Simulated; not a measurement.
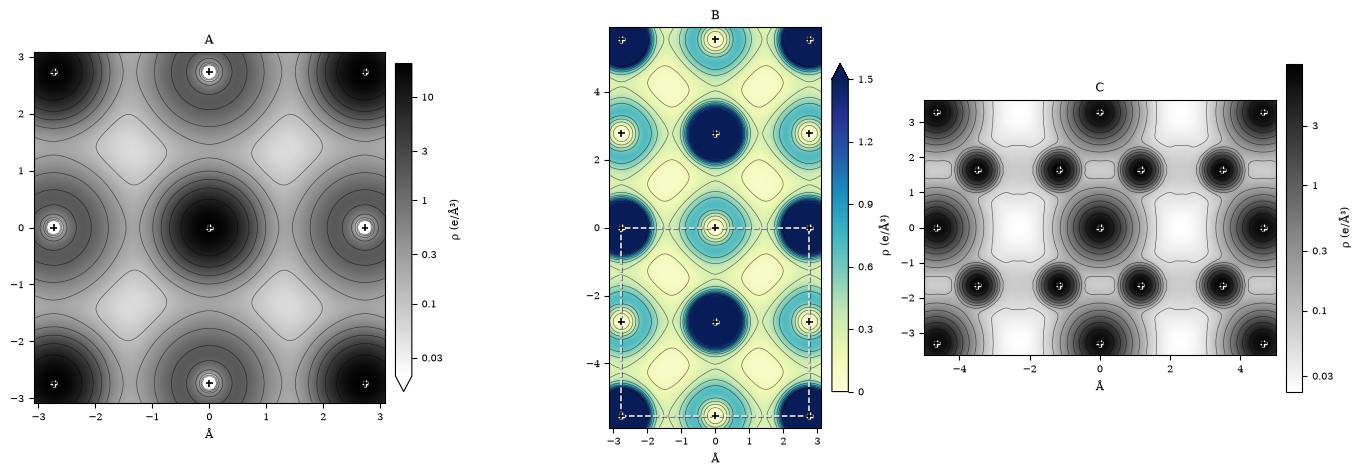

The valence electron density of 3 systems, each on a plane through atoms (crosses mark nuclei in the plane).

Theory: Kohn-Sham DFT of a periodic cell, HSE06 form with a typed share of exact exchange, built-in PAW.

System 1: InP, the (010) plane of the conventional cell. Space group Fm-3m; a structure from a database of computed crystals, not necessarily the ambient phase.

```xyz
8
Lattice="5.5377 0.0000 0.0000 0.0000 5.5377 0.0000 0.0000 0.0000 5.5377" Properties=species:S:1:pos:R:3 pbc="T T T"
In    0.0000    0.0000    0.0000
In    2.7688    2.7688    0.0000
In    2.7688    0.0000    2.7688
In    0.0000    2.7688    2.7688
P     2.7688    0.0000    0.0000
P     0.0000    2.7688    0.0000
P     0.0000    0.0000    2.7688
P     2.7688    2.7688    2.7688
```

System 2: Li$_{2}$O, the (101) plane of the conventional cell. Space group Fm-3m; a structure from a database of computed crystals, not necessarily the ambient phase; computed pressure about −4 GPa in this cell.

```cif
data_structure
_symmetry_space_group_name_H-M 'P 1'
_symmetry_Int_Tables_number 1
_cell_length_a 4.6537
_cell_length_b 4.6537
_cell_length_c 4.6537
_cell_angle_alpha 90.000
_cell_angle_beta 90.000
_cell_angle_gamma 90.000
_cell_volume 100.79
loop_
_atom_site_label
_atom_site_type_symbol
_atom_site_fract_x
_atom_site_fract_y
_atom_site_fract_z
_atom_site_occupancy
O1 O 0.00000 0.00000 0.00000 1
O2 O 0.50000 0.50000 0.00000 1
O3 O 0.50000 0.00000 0.50000 1
O4 O 0.00000 0.50000 0.50000 1
Li1 Li 0.25000 0.25000 0.25000 1
Li2 Li 0.75000 0.75000 0.25000 1
Li3 Li 0.75000 0.25000 0.75000 1
Li4 Li 0.25000 0.75000 0.75000 1
Li5 Li 0.75000 0.25000 0.25000 1
Li6 Li 0.25000 0.75000 0.25000 1
Li7 Li 0.25000 0.25000 0.75000 1
Li8 Li 0.75000 0.75000 0.75000 1
```

System 3: AgCl, the (010) plane of the conventional cell. Space group Fm-3m; computed pressure about 4 GPa in this cell.

### Which map belongs to which system?

Panel A is system 3, AgCl: the plane holds Ag and Cl. Ag–Cl (2.73 Å): ρ at the midpoint is about 0.24 e/Å³. Panel B is system 1, InP: the plane holds In and P. In–P (2.77 Å): the density is about 0.3 e/Å³ at the midpoint. Panel C is system 2, Li$_{2}$O: the plane holds O and Li. Li–O (2.02 Å): ρ at the midpoint is about 0.36 e/Å³.

Timing: 3 timed runs behind this (inputs of 2 to 3 atoms) took 3.8 to 7.2 s of wall time each, on 2 threads of Arm Neoverse V2. Launch command: `dft run input.yaml --threads 2 --pin off --max-ram 5632MiB --backend cpu --events-out ev --progress --plain --runs-dir out`. The hosts were shared, so the times are rough. The program was a development build.
